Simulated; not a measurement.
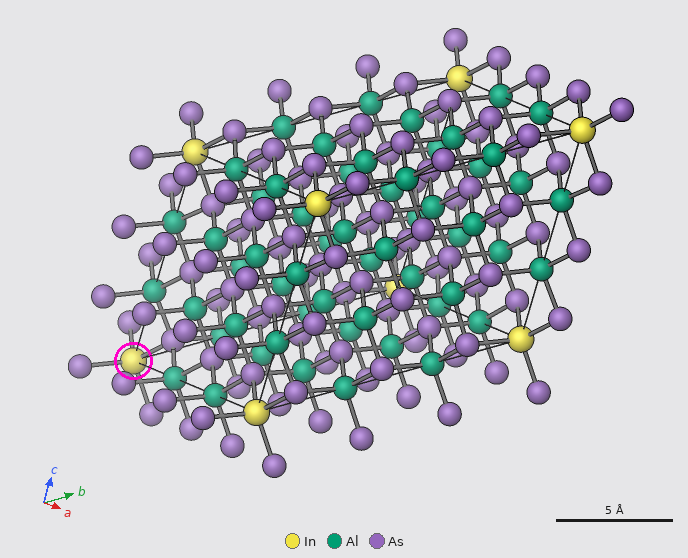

The image is a ball-and-stick drawing of a crystal, viewed slightly off an axis. The edges of the simulation cell are marked. Bonded atoms from the next cells complete the picture.

The composition is Al₂₆InAs₂₇.

What is Al bonded to?

Four As in a tetrahedral arrangement at about 2.4 Å.

What is the environment of the ringed atom?

It is the only indium atom in the cell, bonded to four As in a tetrahedral arrangement at about 2.6 Å.

In how many dimensions do the bonds extend?

The bonds build a three-dimensional framework.

What coordination do the elements have?

Counting the bonds as drawn, the numbers of neighbours are As 4.

The initial geometry was a structure as deposited in the Crystallography Open Database, repeated into a supercell with a point defect put in. The atoms were relaxed in a fixed cell with DFT, PBE, plane-wave PAW, scalar-relativistic.

A run of the calculation behind this (54 atoms in its input) took 89 s on 4 threads of Arm Neoverse V2, with a peak memory of 5.5 GiB. The host was shared, so the time is rough. The program was a development build.
